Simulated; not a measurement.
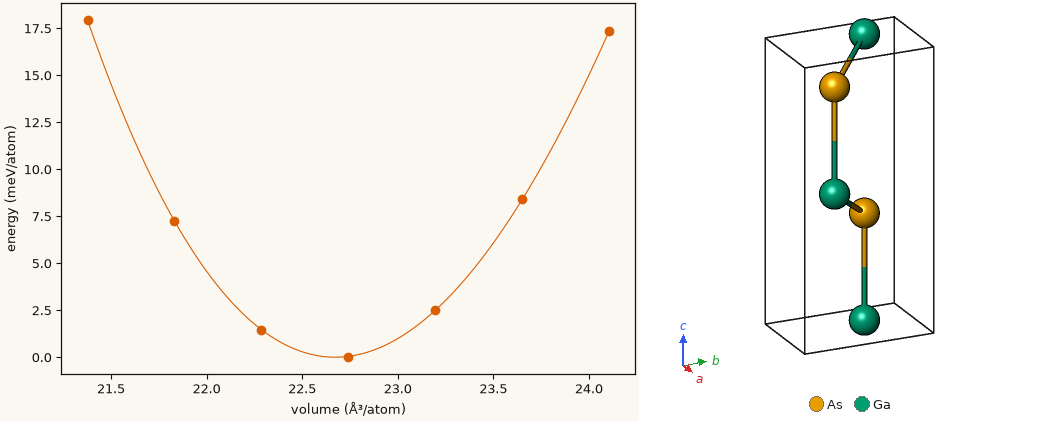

The figure shows the energy against volume for GaAs, space group P6_3mc (No. 186). The conventional cell is drawn beside the plot.

Structure:
```cif
data_structure
_symmetry_space_group_name_H-M 'P 1'
_symmetry_Int_Tables_number 1
_cell_length_a 3.9936
_cell_length_b 3.9936
_cell_length_c 6.5861
_cell_angle_alpha 90.000
_cell_angle_beta 90.000
_cell_angle_gamma 120.000
_cell_volume 90.97
loop_
_atom_site_label
_atom_site_type_symbol
_atom_site_fract_x
_atom_site_fract_y
_atom_site_fract_z
_atom_site_occupancy
As1 As 0.66667 0.33333 0.87402 1
As2 As 0.33333 0.66667 0.37402 1
Ga1 Ga 0.66667 0.33333 0.49998 1
Ga2 Ga 0.33333 0.66667 0.99998 1
```

Method: plane-wave DFT, no spin polarisation; energies at scaled volumes of the given cell, shape and fractions fixed, counted from the fit's minimum, third-order Birch-Murnaghan fit. Level: PBE with D4.

- k mesh: 8×8×4
- occupations: Fermi–Dirac
- smearing width: 0.05 eV
- potentials: built-in PAW
- wave cutoff: 420 eV
- density cutoff: 1680 eV

This calculation gives: equilibrium volume 22.67 Å³/atom and bulk modulus 69.2 GPa.

Now the level changes from PBE with D4 to r2SCAN with D4. The second calculation uses wave cutoff 500.0 eV and k mesh 8×8×4. What happens?

The equilibrium volume falls from 22.67 to 22.46 Å³/atom (−0.9 %) and the bulk modulus rises from 69.2 to 74.7 GPa (+7.9 %).

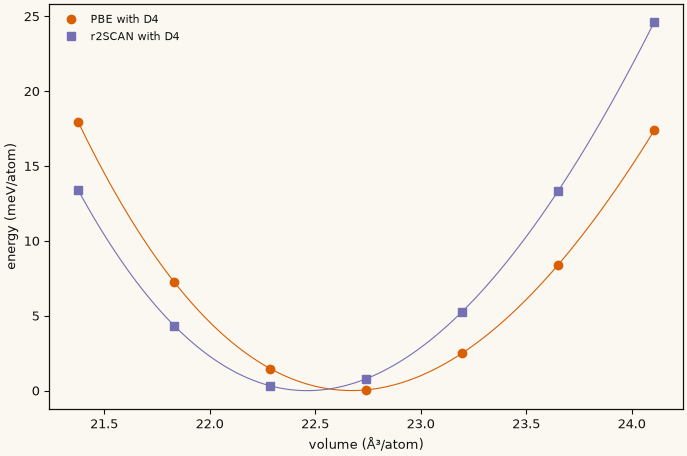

The two results together.

For both, limits of the calculation: the atomic fractions, and in a volume scan the shape, are frozen while scaling, which makes layered, chain and framework solids too stiff.

V0 and the bulk modulus come from third-order Birch–Murnaghan fits.

Wall time of the runs with 4 atoms in the input: PBE+D4 single point (7 runs), 3.6 to 4.8 s each; r2SCAN+D4 single point (7 runs), 4.6 to 6.5 s each; PBE+D4 equation of state, 29 s; r2SCAN+D4 equation of state, 38 s. They ran on 2 threads of AMD EPYC 7R43 (Zen 3) or Intel Xeon 6975P-C (Granite Rapids). This isn't a like-for-like benchmark. The hosts were shared, so the times are rough. The program was a development build.
